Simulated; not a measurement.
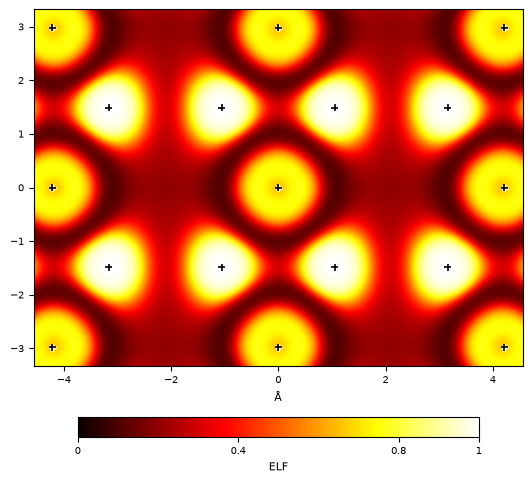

The ELF on a plane through atoms (crosses mark nuclei in the plane).

Level of theory: DFT PBE, scalar-relativistic, plane waves, PAW.

Candidates:
A. ZnPt, a = 2.77 Å, b = 2.77 Å, c = 3.34 Å, α = 90.00°, β = 90.00°, γ = 90.00°. Space group P4/mmm; changed on purpose from its base cell (volume × 0.88, shape and atoms relaxed); computed pressure about 31 GPa in this cell.
B. ZnO, a = 3.28 Å, b = 3.28 Å, c = 5.29 Å, α = 90.00°, β = 90.00°, γ = 120.00°. Space group P6₃mc.
C. VH$_{2}$, a = 4.21 Å, b = 4.21 Å, c = 4.21 Å, α = 90.00°, β = 90.00°, γ = 90.00°. Space group Fm-3m; computed without spin polarisation.

Which system is this?

Answer. Candidate C: VH$_{2}$ on the (110) plane of the conventional cell, which holds V and H. V–H (1.82 Å): the ELF climbs to about 1 towards the hydrogen.

Timing: 3 timed runs behind this (inputs of 2 to 4 atoms) took 5.6 to 32 s of wall time each, on 1 to 2 threads of AMD EPYC 9R45 (Zen 5) or Intel Xeon Platinum 8488C (Sapphire Rapids). The hosts were shared, and the program was a development build.
